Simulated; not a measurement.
# CuSbPbS3: band-structure calculation (part 1 of 2)

System: CuSbPbS3 (Pmn2₁, 24 atoms in the cell).
Method: DFT PBEsol, scalar-relativistic, plane waves, PAW, no spin polarisation.

The structure derives from an entry of the Crystallography Open Database. Figures and captions count atoms from 1; the log counts them from 0 in places.

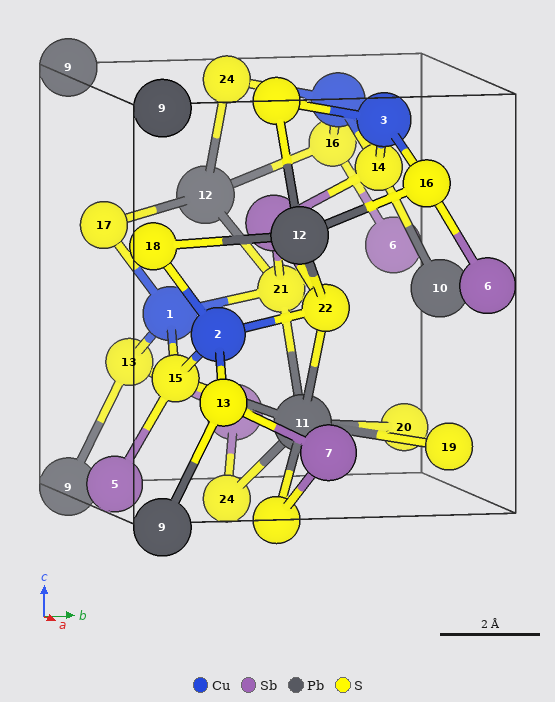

Figure 1. The structure as given in the input (ball-and-stick view of the cell of the calculation, seen slightly off an axis; atoms are numbered from 1 in the order of the input). An atom can appear more than once, as a periodic image.

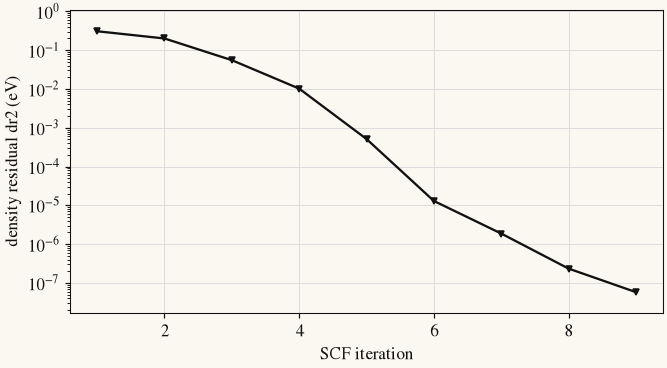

Figure 2. Convergence of the self-consistent field: density residual dr2 against the SCF iteration. The residual falls at every step.

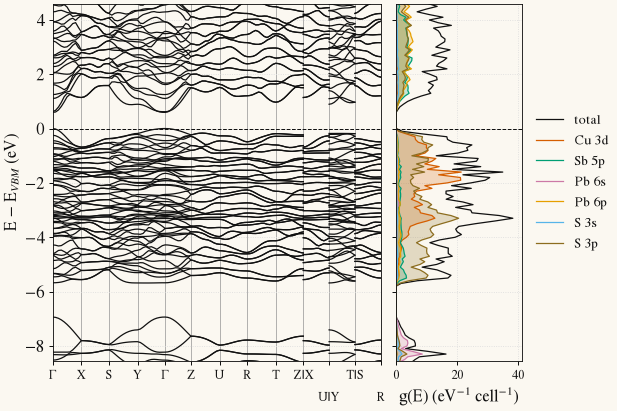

Figure 3. Band structure along Γ–X–S–Y–Γ–Z–U–R–T–Z|X–U|Y–T|S–R and density of states (projected on Löwdin-orthogonalised atomic shells), with energies from the valence-band top. There is a gap of 0.59 eV on this path, direct, at Γ.

The input that produced these results follows, with the program's output.

Input
```yaml
crystal:
  lattice:
    - [7.7519792609, 0.0, 0.0]
    - [0.0, 8.0266285714, 0.0]
    - [0.0, 0.0, 8.5887612323]
  atoms:
    - { symbol: Cu, position: [0.2439321518, 0.2814499807, 0.4213431422] }
    - { symbol: Cu, position: [0.7560678482, 0.2814499807, 0.4213431422] }
    - { symbol: Cu, position: [0.7439321518, 0.7185500193, 0.9213431422] }
    - { symbol: Cu, position: [0.2560678482, 0.7185500193, 0.9213431422] }
    - { symbol: Sb, position: [0.5, 0.0733455294, 0.0447886171] }
    - { symbol: Sb, position: [0.0, 0.9266544706, 0.5447886171] }
    - { symbol: Sb, position: [0.0, 0.5101073635, 0.1568677292] }
    - { symbol: Sb, position: [0.5, 0.4898926365, 0.6568677292] }
    - { symbol: Pb, position: [0.0, 0.0751144737, 0.9901792811] }
    - { symbol: Pb, position: [0.5, 0.9248855263, 0.4901792811] }
    - { symbol: Pb, position: [0.5, 0.5655803778, 0.1773379317] }
    - { symbol: Pb, position: [0.0, 0.4344196222, 0.6773379317] }
    - { symbol: S, position: [0.0, 0.2350710585, 0.2835270879] }
    - { symbol: S, position: [0.5, 0.7649289415, 0.7835270879] }
    - { symbol: S, position: [0.5, 0.2328111274, 0.2928636976] }
    - { symbol: S, position: [0.0, 0.7671888726, 0.7928636976] }
    - { symbol: S, position: [0.2380557465, 0.1097322812, 0.6364870671] }
    - { symbol: S, position: [0.7619442535, 0.1097322812, 0.6364870671] }
    - { symbol: S, position: [0.7380557465, 0.8902677188, 0.1364870671] }
    - { symbol: S, position: [0.2619442535, 0.8902677188, 0.1364870671] }
    - { symbol: S, position: [0.2638909284, 0.5678828315, 0.4753476184] }
    - { symbol: S, position: [0.7361090716, 0.5678828315, 0.4753476184] }
    - { symbol: S, position: [0.7638909284, 0.4321171685, 0.9753476184] }
    - { symbol: S, position: [0.2361090716, 0.4321171685, 0.9753476184] }
basis:
  ecutwfc: 420
kpoints:
  mp_grid: { grid: [6, 6, 4] }
  band_path:
    path:
      - [[0.0, 0.0, 0.0], [0.5, 0.0, 0.0], [0.5, 0.5, 0.0], [0.0, 0.5, 0.0], [0.0, 0.0, 0.0], [0.0, 0.0, 0.5], [0.5, 0.0, 0.5], [0.5, 0.5, 0.5], [0.0, 0.5, 0.5], [0.0, 0.0, 0.5]]
      - [[0.5, 0.0, 0.0], [0.5, 0.0, 0.5]]
      - [[0.0, 0.5, 0.0], [0.0, 0.5, 0.5]]
      - [[0.5, 0.5, 0.0], [0.5, 0.5, 0.5]]
    npoints: 10
hamiltonian:
  xc: pbesol
scf:
  occupations: { method: gaussian, width: 0.02 }
  n_extra_bands: 60
output:
  forces: true
  stress: true
  eigenvalues: true
  populations: true
  dos: { projected: true, de: 0.02, nscf_kmesh: { grid: [9, 9, 6] } }
  bader: false
```

Run as:
```bash
dft run input.yaml --threads 8 --pin off --max-ram 22528MiB --backend cpu --events-out ev --progress --plain --runs-dir out
```

The program's output
```
scf.n_extra_bands = 60 over 132 filled bands (N_el = 264.0): the run solves 192 bands
Engine: dft, x86_64-unknown-linux-gnu
Pseudopotentials: kind: paw
Pseudopotential: Cu, paw, valence charge 19, recommended cutoff 420 eV (normal), Cu.paw
Pseudopotential: Sb, paw, valence charge 15, recommended cutoff 420 eV (normal), Sb.paw
Pseudopotential: Pb, paw, valence charge 14, recommended cutoff 420 eV (normal), Pb.paw
Pseudopotential: S, paw, valence charge 6, recommended cutoff 420 eV (normal), S.paw
Functional definition: PBEsol
  exchange = pbesol_x
  correlation = pbesol_c
Crystal: 24 atoms, lattice volume = 534.412 Å³
Basis set: ecut = 420 eV, 10483 PW (Γ), exchange–correlation on 108×108×120 points (8 copies of the dense FFT grid, shifted against one another)
Bands: 192, of which v1, the nominal top of the filled ones, is band 132 counted from 1 (131 counted from 0)
Symmetry: 4 space group operations
Space group: Pmn21 (ITA 31), of the structure as read, at distance tolerance 8.1e-5 Å
k-points: 48 of 144 (time reversal used)
Non-local potential: Cu, projectors of the file, l = 0: 3, l = 1: 2, l = 2: 3, l = 3: 1
Non-local potential: Sb, projectors of the file, l = 0: 2, l = 1: 2, l = 2: 2, l = 3: 2
Non-local potential: Pb, projectors of the file, l = 0: 2, l = 1: 2, l = 2: 2, l = 3: 2
Non-local potential: S, projectors of the file, l = 0: 2, l = 1: 2, l = 2: 2
PAW form: soft (Blöchl's): semilocal exchange-correlation on the pseudo side does not see the compensation charge
PAW frozen core: Cu, regenerated for the run's functional, and the local potential with it (the file was generated under x = pbe(κ = 0.804, μ = 0.2195149727645171), c = pbe(β = 0.06672455060314922))
PAW frozen core: Sb, regenerated for the run's functional, and the local potential with it (the file was generated under x = pbe(κ = 0.804, μ = 0.2195149727645171), c = pbe(β = 0.06672455060314922))
PAW frozen core: Pb, regenerated for the run's functional, and the local potential with it (the file was generated under x = pbe(κ = 0.804, μ = 0.2195149727645171), c = pbe(β = 0.06672455060314922))
PAW frozen core: S, regenerated for the run's functional, and the local potential with it (the file was generated under x = pbe(κ = 0.804, μ = 0.2195149727645171), c = pbe(β = 0.06672455060314922))
PAW one-centre angular grid: Cu, 590 points (default); XC on 64 Gauss nodes
PAW one-centre angular grid: Sb, 590 points (default); XC on 64 Gauss nodes
PAW one-centre angular grid: Pb, 590 points (default); XC on 64 Gauss nodes
PAW one-centre angular grid: S, 110 points (default); XC on 64 Gauss nodes
Initial density: superposition of atomic densities (neutral atoms: chi_scale 0, normalization atom), corrected by the library's trained network
Initial wavefunctions: pseudopotential atomic-orbital guess
Functional: x = pbesol(κ = 0.804, μ = 0.12345679012345678), c = pbesol(β = 0.046)
SCF iter   1: F=—  HF=-109634.685202 eV  |F-HF|=—  |Δ(HF+E_count)|=         —  Δρ=7.57e-3  dr2=3.07e-1  ethr=1.77e-3  ⟨swp⟩=6.0  Hψ=38843  notcnv=0  defer=1660
preconditioner: auto → Resta (q_TF=auto, 2.426 Å⁻¹)  ε∞=3.9  [insulator: Δε(μ)=0.550 eV  Ē_g=13.158 eV  σ=0.020 eV  W_gap=1.00  n_scr=128 (ndim 8)  ℏωp=22.3 eV  f_vac=0.011  D(μ)=0.00/eV (n_scr^D=0)  ε∞_Penn≈3.9]
SCF iter   2: F=—  HF=-109634.645204 eV  |F-HF|=—  |Δ(HF+E_count)|=   4.00e-2  Δρ=6.80e-3  dr2=2.00e-1  ethr=1.16e-4  ⟨swp⟩=2.0  Hψ=17046  notcnv=0  defer=2586
SCF iter   3: F=—  HF=-109634.616014 eV  |F-HF|=—  |Δ(HF+E_count)|=   2.92e-2  Δρ=3.95e-3  dr2=5.52e-2  ethr=7.57e-5  ⟨swp⟩=2.2  Hψ=13082  notcnv=0  defer=2586
SCF iter   4: F=—  HF=-109634.607421 eV  |F-HF|=—  |Δ(HF+E_count)|=   8.59e-3  Δρ=1.64e-3  dr2=1.02e-2  ethr=2.09e-5  ⟨swp⟩=2.0  Hψ=10256  notcnv=0  defer=2586
SCF iter   5: F=—  HF=-109634.605891 eV  |F-HF|=—  |Δ(HF+E_count)|=   1.53e-3  Δρ=3.39e-4  dr2=5.13e-4  ethr=3.85e-6  ⟨swp⟩=2.0  Hψ=8450  notcnv=0  defer=2586
SCF iter   6: F=—  HF=-109634.605849 eV  |F-HF|=—  |Δ(HF+E_count)|=   4.19e-5  Δρ=4.33e-5  dr2=1.30e-5  ethr=1.94e-7  ⟨swp⟩=2.1  Hψ=10009  notcnv=0  defer=2586
SCF iter   7: F=—  HF=-109634.606118 eV  |F-HF|=—  |Δ(HF+E_count)|=   2.69e-4  Δρ=1.66e-5  dr2=1.88e-6  ethr=4.94e-9  ⟨swp⟩=2.0  Hψ=10590  notcnv=0  defer=2586
SCF iter   8: F=—  HF=-109634.606118 eV  |F-HF|=—  |Δ(HF+E_count)|=   3.54e-7  Δρ=7.09e-6  dr2=2.35e-7  ethr=7.11e-10  ⟨swp⟩=2.0  Hψ=9943  notcnv=0  defer=2586
SCF iter   9: F=-109634.606118 eV  HF=-109634.606119 eV  |F-HF|=4.89e-8  |Δ(HF+E_count)|=   4.97e-8  Δρ=3.34e-6  dr2=5.81e-8  ethr=3.79e-11  ⟨swp⟩=14.6  Hψ=59021  notcnv=0
SCF 1 converged in 9 iterations: F = -109634.606118 eV  dr2 = 5.81e-8
  greatest PAW one-centre occupation: 1.000 electrons in one spin orbital (limit 2), on the Cu atom at site 3 (counted from 0), in its partial waves of l = 0
NSCF: frozen V_eff on 124 k-points
NSCF: frozen V_eff on 100 k-points
SCF converged after 9 iterations
Free energy (F): -109634.606118 eV
Harris-Foulkes:  -109634.606119 eV  (|F-HF|=4.89e-8)
Internal energy: -109634.606118 eV  (E = F + TS)
E sigma→0 (E₀):  -109634.606118 eV
Fermi energy:    8.940831 eV
--- Per-component energies (eV) ---
  E_band       = -2870.741044
  E_kinetic    = 4460.110945
  E_local      = -37826.378796  (includes V_loc(G=0)·N_el)
  E_nonlocal   = 4799.770402
  E_hartree    = 16656.906524
  E_xc         = -2935.164205
  E_vxc        = -2426.133832  (∫ρ·V_xc dr)
  E_paw        = -72545.758180  (= ΣΔE_a)
  E_vpaw       = -5191.962639  (= ΣTr[D̂ρ^β])
  E_aug_tail   = 0.001160  (compensation charges beyond the density's cutoff)
  E_ewald      = -22247.238064
  E_core_change = 3.144095  (= ΣΔE_core)
  E_smearing   = -0.000000  (= −TS)
  E_closure    = -0.000000  (closes the sum)
  Σ components = -109634.606118   (vs F -109634.606118, Δ=0.00e0)
--- Forces (eV/Å), atoms counted from 1 ---
  atom   1  Cu    -0.00351534    -0.00005719    -0.00260719
  atom   2  Cu     0.00351534    -0.00005719    -0.00260719
  atom   3  Cu    -0.00351534     0.00005719    -0.00260719
  atom   4  Cu     0.00351534     0.00005719    -0.00260719
  atom   5  Sb     0.00000000     0.00272647     0.00272878
  atom   6  Sb     0.00000000    -0.00272647     0.00272878
  atom   7  Sb     0.00000000    -0.00031651     0.00142921
  atom   8  Sb     0.00000000     0.00031651     0.00142921
  atom   9  Pb    -0.00000000    -0.00344271     0.00219735
  atom  10  Pb     0.00000000     0.00344271     0.00219735
  atom  11  Pb     0.00000000    -0.00373267    -0.00308895
  atom  12  Pb     0.00000000     0.00373267    -0.00308895
  atom  13  S      0.00000000    -0.00048655     0.00147136
  atom  14  S      0.00000000     0.00048655     0.00147136
  atom  15  S      0.00000000    -0.00008723    -0.00014569
  atom  16  S      0.00000000     0.00008723    -0.00014569
  atom  17  S      0.00223019     0.00016133     0.00005368
  atom  18  S     -0.00223019     0.00016133     0.00005368
  atom  19  S      0.00223019    -0.00016133     0.00005368
  atom  20  S     -0.00223019    -0.00016133     0.00005368
  atom  21  S     -0.00158605    -0.00014438     0.00023986
  atom  22  S      0.00158605    -0.00014438     0.00023986
  atom  23  S     -0.00158605     0.00014438     0.00023986
  atom  24  S      0.00158605     0.00014438     0.00023986
  max |Σ_I F_I| component: 7.05e-5 eV/Å
--- Stress (GPa, compression-positive) ---
        0.016271       0.000000       0.000000
        0.000000      -0.003146       0.000000
        0.000000       0.000000      -0.006587
  P = ⅓ Tr σ = 0.0022 GPa (0.022 kbar)
--- Band table (eV; the first three rows and the last of 48) ---
```

The PBEsol single point behind this (24 atoms in its input) needed 15 min (wall time) on 8 threads of Intel Xeon at 2.5 GHz (Skylake/Cascade Lake), with a peak memory of 11 GiB. The host was shared, and the program was a development build.
